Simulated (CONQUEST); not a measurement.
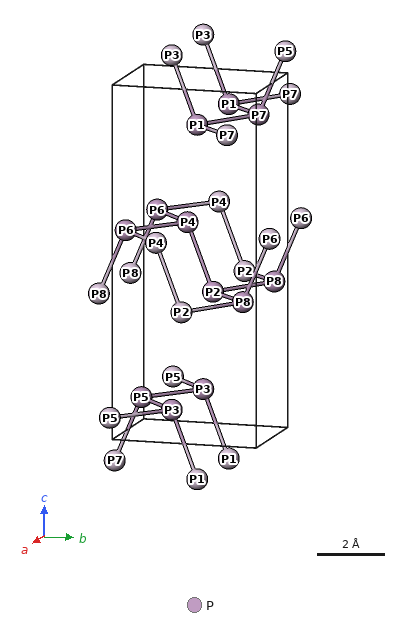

The structure (ball-and-stick view of the cell of the calculation, seen slightly off an axis; neighbours outside the cell are drawn fainter; atoms are numbered from 1 in the order of the input). Near neighbours in the crystal (not all of them lie inside the picture): P has 3 P at 2.13 to 2.24 Å.

# Single-point calculation, with input and output: P

- system: P (P1, 8 atoms in the cell)
- method: Kohn-Sham DFT of a periodic cell, PBE, PseudoDojo NC PBE, no spin polarisation (CONQUEST 1.3)

The structure derives from a Materials Project entry. It belongs to a series of runs on one base structure; here: atoms moved at random by about 0.05 A.

## Input file
```
IO.Title P
IO.Coordinates coords.dat
IO.FractionalAtomicCoords T
IO.Iprint 2
IO.Iprint_init 1
General.NumberOfSpecies 1
General.PseudopotentialType hamann
AtomMove.TypeOfRun static
AtomMove.FullStress T
Grid.GridCutoff 120
DM.SolutionMethod diagon
Diag.MPMesh T
Diag.GammaCentred T
Diag.MPMeshX 8
Diag.MPMeshY 6
Diag.MPMeshZ 3
Diag.kT 0.00183747
minE.SCTolerance 1e-6
Basis.MultisiteSF T
Multisite.LFD T
Multisite.Smear T
SC.MaxIters 100
IO.AtomChargeOutput T
%block ChemicalSpeciesLabel
1 30.970 P
%endblock
%block P
Atom.NumberOfSupports 4
Atom.MultisiteRange 5
Atom.LFDRange 5
%endblock
```

Command:
```bash
Conquest
```

## What the program printed
```
Simulation cell dimensions:     6.2276 a0 x     8.5862 a0 x    20.6548 a0

      Atomic coordinates (a0)
         Atom         X         Y         Z  Species
            1    0.0616    5.0937   18.6456        1
            2    3.1754    5.0937    8.3181        1
            3    0.0018    3.5556    1.9403        1
            4    3.1156    3.5556   12.2677        1
            5    3.1092    0.8028    1.9115        1
            6    6.2230    0.8028   12.2390        1
            7    3.0622    7.7787   18.7743        1
            8    6.1760    7.7787    8.4469        1

         Monkhorst-Pack mesh:   8 x   6 x   3 gamma-centred
        This calculation includes non-local pseudopotentials,
         with a maximum core radius of      6.72548408

    Job title: P
    Job to be run: static calculation

    Ground state search:
      Support functions represented with PAO basis
      Multi-site SFs used with local filter diagonalisation
      Non-spin-polarised electrons
      Solving for the K matrix using diagonalisation
      Using Fermi-Dirac smearing

    Integration grid size:     32 x   48 x  108

    Integration grid spacing:  0.195 a0 x 0.179 a0 x 0.191 a0

    Number of species:  1
    --------------------------------------------------------
    |   #  mass (au)  Charge (e)  SF Rad (a0)  NSF  Label  |
    --------------------------------------------------------
    |   1     30.970       5.000       11.725    4  P      |
    --------------------------------------------------------

          PAOs are contracted to multi-site support functions
          SCF tolerance:                 0.00000100
          SCF iterations:               100

    The functional used will be GGA PBE96

           radial cut-off to be used is taken to be max PAO cut-off radius for this species:    6.725484

           greatest ang. mom. for making density from PAOs:  2
    Minimum blocs/proc is     2592. Maximum blocs/proc is     2592
    set_atom_dens: In set_atomic_density, electrons :      40.000000000000
 matrix_size & matrix_size_padH =           32          32
    Init_SFcoeff: Time for making initial multi-site SF coeffficients:          15.23137000 ms

    Screened ion int: energy:     -39.963699975370 Ha

    new_SC_potl: Starting.  Tolerance:  0.10000E-05

    PulayMixSC: Starting Pulay mixing, A_up =  0.500 A_dn =  0.500
    PulayMixSC: Spin non-polarised calculation.
    Init_SFcoeff: Time for making initial multi-site SF coeffficients:          15.50425500 ms
          Harris-Foulkes Energy            :       -55.246624220146174 Ha
          GroundState Energy (E-(1/2)TS)   :       -55.246630456342977 Ha
          Free Energy (E-TS)               :       -55.246636692539788 Ha
          DFT Total Energy                 :       -55.232829249688550 Ha
          Total number of electrons        :        40.000000000000391
    PulayMixSC: Pulay iteration     1 residual:              0.28152E-02
    Init_SFcoeff: Time for making initial multi-site SF coeffficients:          14.78492400 ms
          Harris-Foulkes Energy            :       -55.239474736616025 Ha
          GroundState Energy (E-(1/2)TS)   :       -55.239488240193253 Ha
          Free Energy (E-TS)               :       -55.239501743770489 Ha
          DFT Total Energy                 :       -55.237260856370426 Ha
          Total number of electrons        :        40.000036776022760
    PulayMixSC: Pulay iteration     2 residual:              0.12476E-02
    Init_SFcoeff: Time for making initial multi-site SF coeffficients:          14.75012400 ms
          Harris-Foulkes Energy            :       -55.238629994723375 Ha
          GroundState Energy (E-(1/2)TS)   :       -55.238643011086971 Ha
          Free Energy (E-TS)               :       -55.238656027450567 Ha
          DFT Total Energy                 :       -55.237313538966376 Ha
          Total number of electrons        :        40.000064694141741
    PulayMixSC: Pulay iteration     3 residual:              0.29693E-03
    Init_SFcoeff: Time for making initial multi-site SF coeffficients:          14.82209700 ms
          Harris-Foulkes Energy            :       -55.237807339474081 Ha
          GroundState Energy (E-(1/2)TS)   :       -55.237822572646813 Ha
          Free Energy (E-TS)               :       -55.237837805819552 Ha
          DFT Total Energy                 :       -55.237794229409459 Ha
          Total number of electrons        :        40.000069081331155
    PulayMixSC: Pulay iteration     4 residual:              0.57345E-04
    Init_SFcoeff: Time for making initial multi-site SF coeffficients:          14.56531100 ms
          Harris-Foulkes Energy            :       -55.237791379960221 Ha
          GroundState Energy (E-(1/2)TS)   :       -55.237806286866544 Ha
          Free Energy (E-TS)               :       -55.237821193772859 Ha
          DFT Total Energy                 :       -55.237790789862125 Ha
          Total number of electrons        :        40.000071130481089
    PulayMixSC: Pulay iteration     5 residual:              0.14479E-04
    Init_SFcoeff: Time for making initial multi-site SF coeffficients:          14.87264400 ms
          Harris-Foulkes Energy            :       -55.237812587795716 Ha
          GroundState Energy (E-(1/2)TS)   :       -55.237827492078658 Ha
          Free Energy (E-TS)               :       -55.237842396361600 Ha
          DFT Total Energy                 :       -55.237812479808483 Ha
          Total number of electrons        :        40.000072550929580
    PulayMixSC: Pulay iteration     6 residual:              0.26372E-05
    Init_SFcoeff: Time for making initial multi-site SF coeffficients:          14.53847200 ms
          Harris-Foulkes Energy            :       -55.237810098111659 Ha
          GroundState Energy (E-(1/2)TS)   :       -55.237824986802444 Ha
          Free Energy (E-TS)               :       -55.237839875493229 Ha
          DFT Total Energy                 :       -55.237810084402177 Ha
          Total number of electrons        :        40.000071800261978
    PulayMixSC: Pulay iteration     7 residual:              0.93875E-06
    PulayMixSC: Reached SCF tolerance of  0.93875E-06 after      7 iterations
      | Number of electrons      =        40.000072
      |* band energy as 2Tr[K.H] =       -16.541186600833051 Ha
      |  screened ion-ion energy =       -39.963699975370119 Ha
      |  Ha correction           =        -0.151427651556384 Ha
      |  XC correction           =         1.418503955017212 Ha
      | GS Energy as E-(1/2)TS   =       -55.237824986802444 Ha
      | Free Energy as E-TS      =       -55.237839875493229 Ha
      |* Harris-Foulkes energy   =       -55.237810098111659 Ha
      |* DFT total energy        =       -55.237810084402177 Ha
      |  estimated accuracy      =        -0.000000013709482 Ha

    force: Forces on atoms (Ha/a0)
    force:  Atom   X              Y              Z
    force:     1  -0.0165087882  -0.0108511610  -0.0079057001
    force:     2  -0.0165087882  -0.0108511610  -0.0079057001
    force:     3  -0.0008623582  -0.0010439569   0.0092828624
    force:     4  -0.0008623582  -0.0010439569   0.0092828624
    force:     5   0.0010863149  -0.0009538665   0.0268981544
    force:     6   0.0010863149  -0.0009538665   0.0268981544
    force:     7   0.0162577954   0.0127927816  -0.0282661595
    force:     8   0.0162577954   0.0127927816  -0.0282661595

    force: Maximum force :        0.02826616(Ha/a0) on atom         8 in z direction
    force: Force Residual:        0.02496668 Ha/a0
    force: Total stress:         -8.61477042    -1.90532756    -0.14514045 GPa
                            -1.90945298    -7.19882850     0.27624458
                            -0.14721202     0.07958100    -8.34919199
    force: Average pressure:      8.05426363 GPa

    force: Finished force
    get_E_and_F: Change in energy during last step of electronic optimisation:  0.24897E-05

    BIBLIOGRAPHY: Please consider citing the following references in the conquest.bib file

    CONQUEST:         Bowler2002pt, Miyazaki2004, Nakata2020
    Basis:            Bowler2019, Nakata2014, Nakata2015
    DM:               Bowler:2006xr
    Pseudopotentials: Hamann2013, Bowler2019
    XC functional:    Perdew1996
```

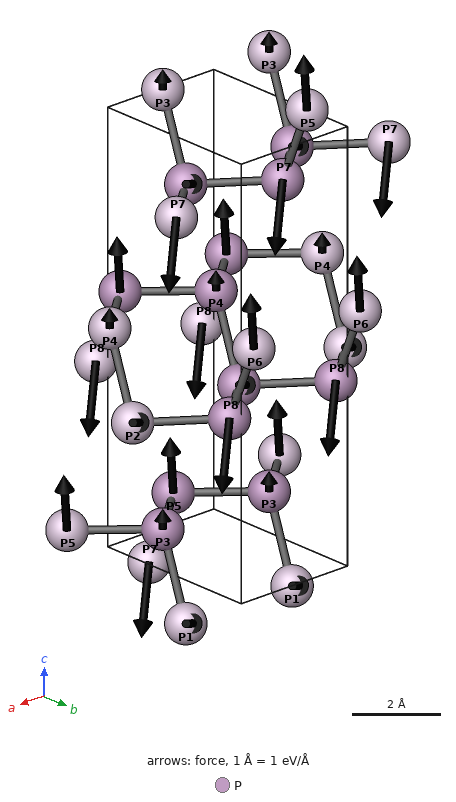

Forces on the atoms as black arrows (ball-and-stick view of the cell of the calculation, seen at an oblique angle; neighbours outside the cell are drawn fainter; atoms are numbered from 1 in the order of the input). The largest act on P7, P8 (1.80 eV/Å); P5, P6 (1.39 eV/Å); P1, P2 (1.09 eV/Å). The geometry is not a stationary point of this energy.

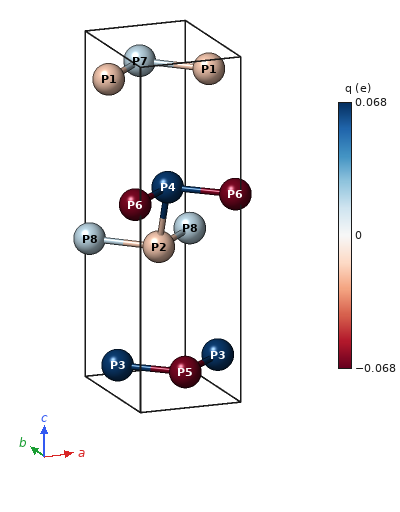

Mulliken charges, as the colour of each atom (ball-and-stick view of the cell of the calculation, seen slightly off an axis; atoms are numbered from 1 in the order of the input). By element: P −0.06 to +0.06 e.

## Results in brief

| quantity | value |
| --- | --- |
| outcome | converged |
| space group (tolerance 0.01 Å) | P1 (1) |
| electrons treated | 40 |
| free energy | −1503.0982 eV |
| Fermi energy | −3.610 eV |
| gap on the k-point mesh | 0.16 eV |
| pressure | 8.05 GPa |
| largest force (length of the vector) | 1.801 eV/Å |
| hardware | 1 thread of Intel Xeon @ 2.50GHz (Skylake/Cascade Lake), 16 GiB of memory available, shared host |
| wall time | 63 s |
| peak memory | 0.89 GiB |

## Notes

The cell is under a pressure of 8.1 GPa at this level, so it is not at its volume of zero pressure.
